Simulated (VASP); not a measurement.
## Cs: 7 runs along one coordinate

System: Cs (Im-3m, 1 atom in the cell).
Method: Kohn-Sham DFT of a periodic cell, PBE, VASP PAW PBE potentials, recommended, no spin polarisation (VASP 6.6.1).

The 7 runs differ only in the geometry, by an even scaling of the cell at fixed fractional positions. The structure derives from a Materials Project entry.

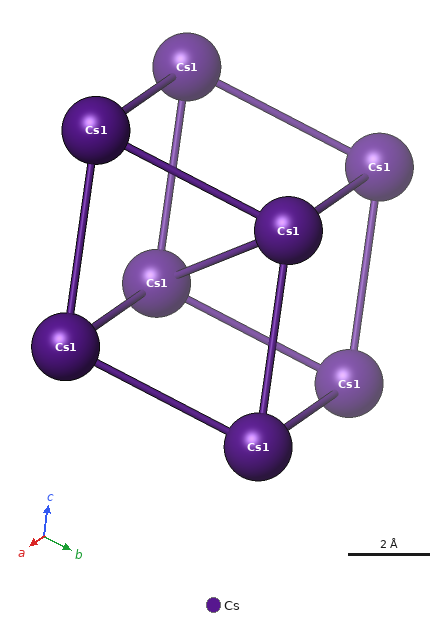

Figure 1. The structure of run 4 (ball-and-stick view of the cell of the calculation, seen slightly off an axis; atoms are numbered from 1 in the order of the input).

## INCAR of run 4
```
SYSTEM = Cs
PREC = Accurate
ENCUT = 520
EDIFF = 1E-7
ISMEAR = -1
SIGMA = 0.05
LREAL = .False.
LASPH = .True.
NELM = 60
ALGO = Normal
ISIF = 2
LWAVE = .False.
LCHARG = .True.
GGA = PE
LELF = .True.
LVHAR = .True.
NBANDS = 10
```

## KPOINTS of run 4
```
regular mesh
0
Gamma
  6 6 6
  0 0 0
```

## POSCAR of run 4
```
Cs
1.0
   -3.1284650614      3.1284650614      3.1284650614
    3.1284650614     -3.1284650614      3.1284650614
    3.1284650614      3.1284650614     -3.1284650614
Cs
1
Direct
    0.0000000000      0.0000000000      0.0000000000
```

Command:
```bash
cat potpaw_PBE.64/Cs_sv/POTCAR > POTCAR
mpirun -np 1 vasp_std > vasp.out
```

Run 6 has the same physical settings and fractional positions; its lattice vectors (Å) are:
```
  -3.169634    3.169634    3.169634
   3.169634   -3.169634    3.169634
   3.169634    3.169634   -3.169634
```

## Results, with one run withheld

```csv
run,volume per atom (Å³),"free energy per atom, from the lowest run given (meV)",pressure (GPa)
1,115.128,0.29,0.03
2,117.578,0.00,−0.01
3,120.027,0.32,−0.05
4,122.477,1.20,−0.08
5,124.926,2.59,−0.11
6,127.376,?,?
7,129.825,6.70,−0.17
```

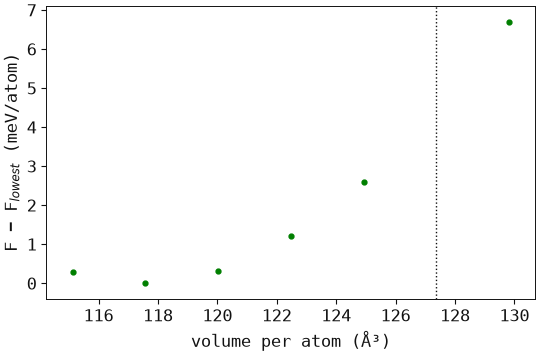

Figure 2. Free energy per atom of the runs given; the dotted line marks run 6.

Fit the runs given and predict run 6.

A cubic polynomial in V^(−2/3) (the Birch–Murnaghan form), fitted to the 6 runs given, misses them by under 0.01 meV per atom. With x = V^(−2/3) − 0.04076 Å⁻², it reads F = 0.79462 − 1717.2 x + 9.2863e+05 x² − 3.7103e+06 x³ (meV per atom). At run 6 it gives 4.44 meV per atom, and the run itself gives 4.43. The slope of the fit gives a pressure −dF/dV of −0.13 GPa there, and the run prints −0.14 GPa. The fit has its minimum at 117.478 Å³ per atom, where V d²F/dV² gives 1.93 GPa: the bulk modulus at this level, since symmetry fixes the shape and the positions.

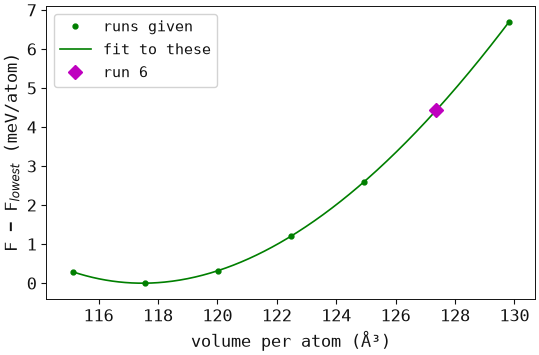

Figure 3. The fit and the withheld run.

## OSZICAR and lines of OUTCAR (run 6)
```
N       E                     dE             d eps       ncg     rms          rms(c)
DAV:   1     0.538083201677E+02    0.53808E+02   -0.28279E+03   320   0.616E+02
DAV:   2     0.528661651241E+01   -0.48522E+02   -0.47383E+02   386   0.107E+02
DAV:   3    -0.742951868347E+00   -0.60296E+01   -0.60249E+01   370   0.449E+01
DAV:   4    -0.839947847428E+00   -0.96996E-01   -0.96985E-01   402   0.671E+00
DAV:   5    -0.840421449659E+00   -0.47360E-03   -0.47357E-03   452   0.446E-01    0.130E-01
DAV:   6    -0.841432633865E+00   -0.10112E-02   -0.12077E-03   404   0.167E-01    0.918E-02
DAV:   7    -0.842773674857E+00   -0.13410E-02   -0.37434E-03   346   0.305E-01    0.333E-02
DAV:   8    -0.842845069444E+00   -0.71395E-04   -0.11837E-04   368   0.656E-02    0.427E-03
DAV:   9    -0.842846838502E+00   -0.17691E-05   -0.36900E-06   470   0.996E-03    0.275E-03
DAV:  10    -0.842846405135E+00    0.43337E-06   -0.84518E-07   372   0.431E-03    0.404E-04
DAV:  11    -0.842846453868E+00   -0.48733E-07   -0.28400E-08   244   0.988E-04
   1 F= -.84284645E+00 E0= -.83392410E+00  d E =-.178447E-01
[... from OUTCAR:]
  free energy    TOTEN  =        -0.84284645 eV
  energy without entropy =       -0.82500174  energy(sigma->0) =       -0.83392410
 E-fermi :   0.2182     XC(G=0):  -5.1572     alpha+bet : -3.1855
  free  energy   TOTEN  =        -0.8428464539 eV
  energy  without entropy=       -0.8250017402  energy(sigma->0) =       -0.83392410
```

Wall time of the runs: PBE single point, 15 s; PBE equation of state (6 runs), 20 to 29 s each. They ran on one MPI rank of Intel Xeon Platinum 8375C (Ice Lake). Each time covers all that its run computed. The hosts were shared with other jobs.
